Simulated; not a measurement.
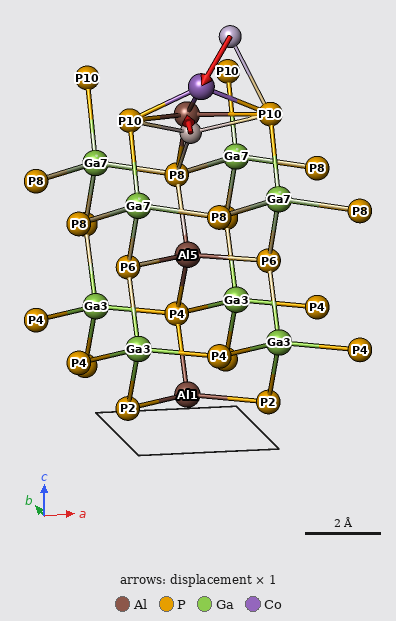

This is a constrained relaxation of a slab of composition Al3Ga2CoP5 (cut from the P-4m2 phase). The starting structure is drawn faded, the final one solid; red arrows show the displacements, at their true length.

Style: ball-and-stick. Shown: the cell of the calculation, outlined in the plane, without the vacuum, slightly off an axis.

Case: Co put at a bridge P-Al site. The slab is the (1 0 0) face of AlGaP2 with Co on it. 4 atoms are held fixed.

The calculation used DFT PBEsol, scalar-relativistic, plane waves, PAW.

The input:
```yaml
crystal:
  lattice:
    - [3.8590823643, 0.0, 0.0]
    - [0.0, 5.4523479519, 0.0]
    - [0.0, 0.0, 26.7181647286]
  atoms:
    - { symbol: Al, position: [0.5, 0.5, 0.3181356237] }
    - { symbol: P, position: [0.0, 0.249678348, 0.3181356237] }
    - { symbol: Ga, position: [0.0, 0.0, 0.3903539517] }
    - { symbol: P, position: [0.5, 0.750321652, 0.3903539517] }
    - { symbol: Al, position: [0.5, 0.4916914875, 0.462328745] }
    - { symbol: P, position: [0.0, 0.2417940495, 0.4642021101] }
    - { symbol: Ga, position: [0.0, 0.001021289, 0.5388423119] }
    - { symbol: P, position: [0.5, 0.7499694561, 0.5342919586] }
    - { symbol: Al, position: [0.5, 0.4228779293, 0.5909814117] }
    - { symbol: P, position: [0.0, 0.218611904, 0.6155846064] }
    - { symbol: Co, position: [0.75, 0.3207449166, 0.6926857105], spin: 3.0 }
basis:
  ecutwfc: 420
kpoints:
  mp_grid: { grid: [7, 5, 1] }
hamiltonian:
  xc: pbesol
scf:
  occupations: { method: gaussian, width: 0.05 }
output:
  forces: true
  eigenvalues: true
  populations: true
magnetization:
  spin_polarized: true
relax:
  adjacent_minimum: "off"
  f_tol: 0.03
  max_steps: 70
  constraints: [{ sites: [0, 1, 2, 3] }]
efield:
  axis: 3
  dipole_correction: true
  ramp_width: 0.04
```

Launched with:
```bash
dft run input.yaml --threads 2 --pin off --max-ram 5120MiB --backend cpu --events-out ev --progress --plain --runs-dir out
```

What happened in the run?

Over 12 geometry steps the energy falls by 2.076 eV per cell of the calculation. The largest force component left free by the constraints goes from 1.4 to 0.0052 eV/Å. The atom that moves furthest is Co11 (1.70 Å at 47° to the normal (−c side)). Largest moves by element: Co 1.70 Å, Al 0.65 Å, P 0.07 Å, Ga 0.05 Å. The lattice vectors keep their values. Near-neighbour distances that change, for instance: P10–Co11 3.596 → 2.126 Å, Al9–Co11 2.937 → 2.195 Å, Al9–P10 2.323 → 2.592 Å, P10–Co11 (another image) 2.342 → 2.126 Å. New near contacts form, among them: Al9–Co11 (2.94 → 2.19 Å), P10–Co11 (3.60 → 2.13 Å). Among the angles between lasting bonds that change: Ga7–P10–Co11 151.7° → 109.5°, Al9–P10–Co11 118.5° → 140.3°, Al9–P10–Al9 112.3° → 96.3°. The program noted that the starting moments weren't kept. Cost: 30 min on 2 threads of Intel(R) Xeon(R) Processor @ 2.70GHz, with other jobs on the host, peak memory 2.2 GiB.

Limits of the set-up: the periodic images lie only 3.9 Å apart, so the values are limited by the cell's size.
